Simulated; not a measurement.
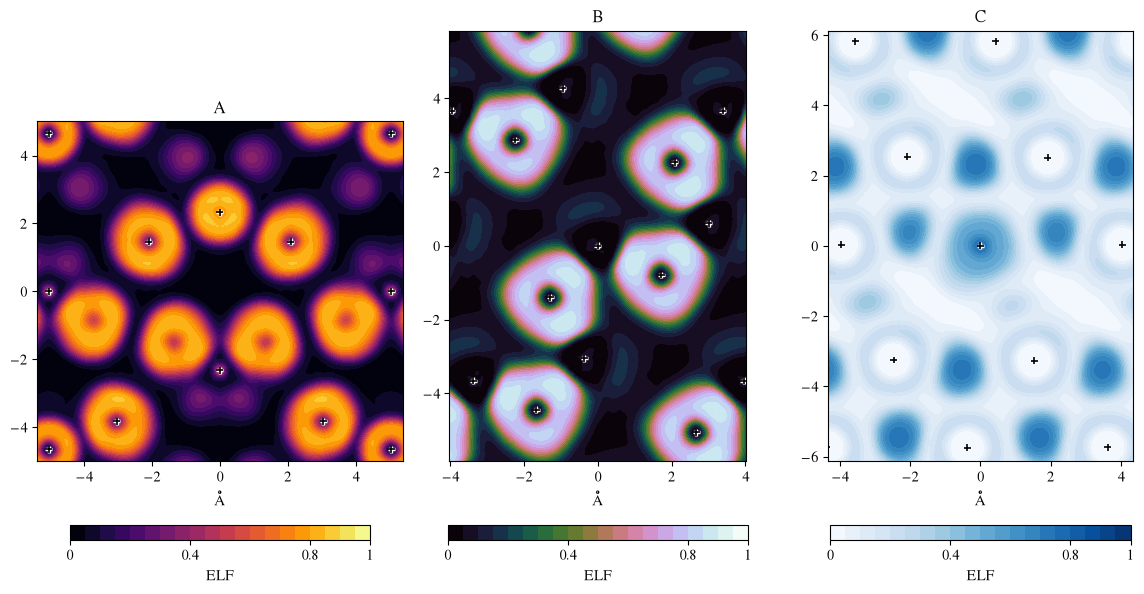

The electron localisation function of 3 systems, each on a plane through atoms (crosses mark nuclei in the plane).

Method: DFT PBEsol, scalar-relativistic, plane waves, PAW.

System 1: AlN, the (101̄) plane of the calculation cell. Space group P6₃mc; a cell that goes back to a database of computed crystals (as listed there, or changed since), not necessarily the ambient phase.

System 2: In$_{15}$HgO$_{24}$ (cell with a defect), the (101̄) plane of the calculation cell. Spin-polarised.

System 3: Hf$_{5}$NbSi$_{6}$O$_{24}$ (cell charge +1, with a compensating background) (cell with a defect), the (110) plane of the calculation cell. 

```xyz
36
Lattice="0.0000 -6.5820 0.0000 -6.5820 0.0000 0.0000 3.2910 3.2910 -8.9492" Properties=species:S:1:pos:R:3 pbc="T T T"
Nb    0.0000    0.0000   -5.9662
Hf   -3.2910   -3.2910   -8.9454
Hf   -3.2910   -3.2910   -2.9868
Hf   -3.2910    0.0000   -1.4916
Hf    0.0000   -3.2910   -4.4633
Hf   -3.2910    0.0000   -7.4689
Si    0.0000   -3.2910   -1.4916
Si   -3.2910    0.0000   -4.4698
Si    0.0000   -3.2910   -7.4625
Si    0.0000    0.0000   -8.9377
Si    0.0000    0.0000   -2.9947
Si   -3.2910   -3.2910   -5.9662
O     0.0000   -1.1787   -4.1450
O    -3.2910    2.0653   -7.0435
O    -3.2910   -4.5075   -1.0652
O    -5.3735   -3.2910   -2.5884
O    -2.0443    0.0000   -5.5584
O     1.2211   -3.2910   -8.5341
O    -1.2084   -3.2910   -2.5884
O    -4.5377    0.0000   -5.5584
O    -1.2210   -3.2910   -8.5341
O    -3.2910   -2.0746   -1.0652
O     0.0000    1.1787   -4.1450
O    -3.2910   -2.0653   -7.0435
O    -1.2165    0.0000   -1.9178
O    -4.5168   -3.2910   -4.8888
O    -1.1787    0.0000   -7.7872
O     0.0000   -2.0825   -0.3947
O    -3.2910    1.2211   -3.3982
O     0.0000   -2.0443   -6.3739
O     0.0000   -4.4994   -0.3947
O    -3.2910   -1.2210   -3.3982
O     0.0000    2.0443   -6.3739
O     1.1787    0.0000   -7.7872
O    -5.3655    0.0000   -1.9178
O    -2.0652   -3.2910   -4.8888
```

Q: Match each panel to its system.

A: Panel A is system 3, Hf$_{5}$NbSi$_{6}$O$_{24}$: the plane holds Nb, Hf, Si and O. Panel B is system 1, AlN: the plane holds Al and N. Al–N (1.90 Å): the ELF peaks at about 0.90 between the atoms: a shared but strongly polarised pair. Panel C is system 2, In$_{15}$HgO$_{24}$: the plane holds Hg and In.

Wall times: PBEsol single point (36 atoms), 3.6 s; PBEsol relaxation (2 runs, 36 to 40 atoms), 23 to 76 s each. They ran on 8 threads of various Arm Neoverse processors. Launch command: `dft run input.yaml --threads 8 --pin off --max-ram 16384MiB --backend cpu --events-out ev --progress --plain --runs-dir out`. Each time covers all that its run computed. The hosts were shared, and the program was a development build.
